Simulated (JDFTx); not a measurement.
## A series of single points on TlBr

System: TlBr (2 atoms in the cell).
Method: Kohn-Sham DFT of a periodic cell, LDA, PseudoDojo-SR-LDA-0.4.1-standard, no spin polarisation (JDFTx 1.7.0 (patched build)).

The 7 runs differ only in the geometry, by an even scaling of the cell at fixed fractional positions. The structure derives from an entry of the Crystallography Open Database.

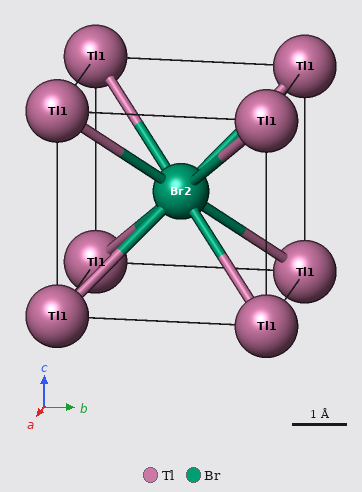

Figure 1. The structure of run 4 (ball-and-stick view of the cell of the calculation, seen slightly off an axis; atoms are numbered from 1 in the order of the input). An atom can appear more than once, as a periodic image.

### Input of run 4
```
lattice \
    3.9800000000     0.0000000000     0.0000000000 \
    0.0000000000     3.9800000000     0.0000000000 \
    0.0000000000     0.0000000000     3.9800000000
latt-scale 1.889726124626 1.889726124626 1.889726124626
coords-type Lattice
ion Tl     0.0000000000     0.0000000000     0.0000000000 1
ion Br     0.5000000000     0.5000000000     0.5000000000 1

ion-species pseudo/Tl.upf
ion-species pseudo/Br.upf
elec-cutoff 31 248
elec-ex-corr lda-PW
kpoint-folding 7 7 7
elec-smearing Fermi 0.0018374661
elec-n-bands 16
electronic-SCF nIterations 100 energyDiffThreshold 1e-09
electronic-minimize nIterations 30 energyDiffThreshold 1e-7
forces-output-coords Cartesian

dump-name run.$VAR
dump End Ecomponents EigStats BandEigs Kpoints Forces Stress
```

Command:
```bash
jdftx -c 2 -i TlBr.in -o TlBr.out
```

Run 6 differs from it as follows:
```diff
-    3.9800000000     0.0000000000     0.0000000000 \
-    0.0000000000     3.9800000000     0.0000000000 \
-    0.0000000000     0.0000000000     3.9800000000
+    4.0323744272     0.0000000000     0.0000000000 \
+    0.0000000000     4.0323744272     0.0000000000 \
+    0.0000000000     0.0000000000     4.0323744272
```

### Results, with one run withheld

| run | volume per atom (Å³) | free energy per atom, from the lowest run given (meV) | pressure (GPa) | gap on the mesh (eV) |
| --- | --- | --- | --- | --- |
| 1 | 29.631 | 0.00 | −1.43 | 2.06 |
| 2 | 30.262 | 6.59 | −1.95 | 2.09 |
| 3 | 30.892 | 15.09 | −2.40 | 2.11 |
| 4 | 31.522 | 25.25 | −2.79 | 2.14 |
| 5 | 32.153 | 36.84 | −3.13 | 2.16 |
| 6 | 32.783 | ? | ? | ? |
| 7 | 33.414 | 63.60 | −3.67 | 2.21 |

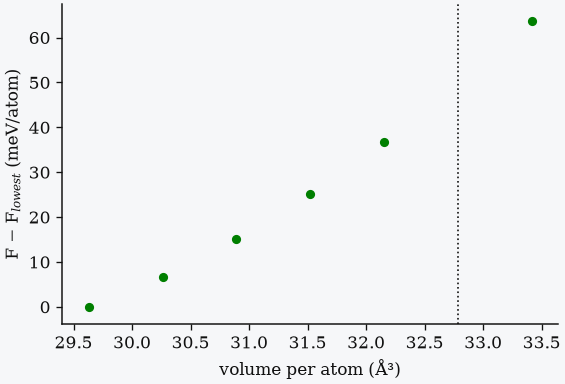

Figure 2. Free energy per atom of the runs given; the dotted line marks run 6.

Estimate the energy of run 6 from the others.

A cubic polynomial in V^(−2/3) (the Birch–Murnaghan form), fitted to the 6 runs given, misses them by at most 0.01 meV per atom. With x = V^(−2/3) − 0.10075 Å⁻², it reads F = 21.002 − 7621.9 x + 5.0897e+05 x² + 3.2403e+06 x³ (meV per atom). At run 6 it gives 49.68 meV per atom, and the run itself gives 49.69. The slope of the fit gives a pressure −dF/dV of −3.41 GPa there, and the run prints −3.42 GPa. The fit has no minimum inside this range. The gap on the mesh goes, without turning, from 2.06 eV in run 1 to 2.21 eV in run 7; run 6 has 2.18 eV. These are gaps of this functional on this mesh, which can miss the band edges; they aren't the measured gap.

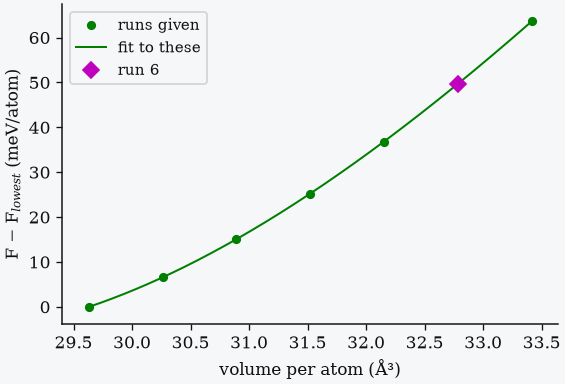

Figure 3. The fit and the withheld run.

### Some lines of the output (run 6)
```
[...]
elec-smearing Fermi 0.00183747
unit cell volume = 442.465
     Etot =      -64.5465397428247059
        F =      -64.5465397428263969
	HOMO-LUMO gap: +0.080247
	Optical gap  : +0.080247 at state 3 ( [ +0.000000 +0.000000 +0.428571 ] spin 0 )
```

Notes: Spin–orbit coupling is left out, which matters for Tl.

Time and hardware: 7 timed runs behind this (LDA equation of state; inputs of 2 atoms) took 24 to 27 s of wall time each (median 25 s), on 2 threads of Intel Xeon Platinum 8259CL (Skylake/Cascade Lake). The hosts were shared with other jobs, which can slow a run.
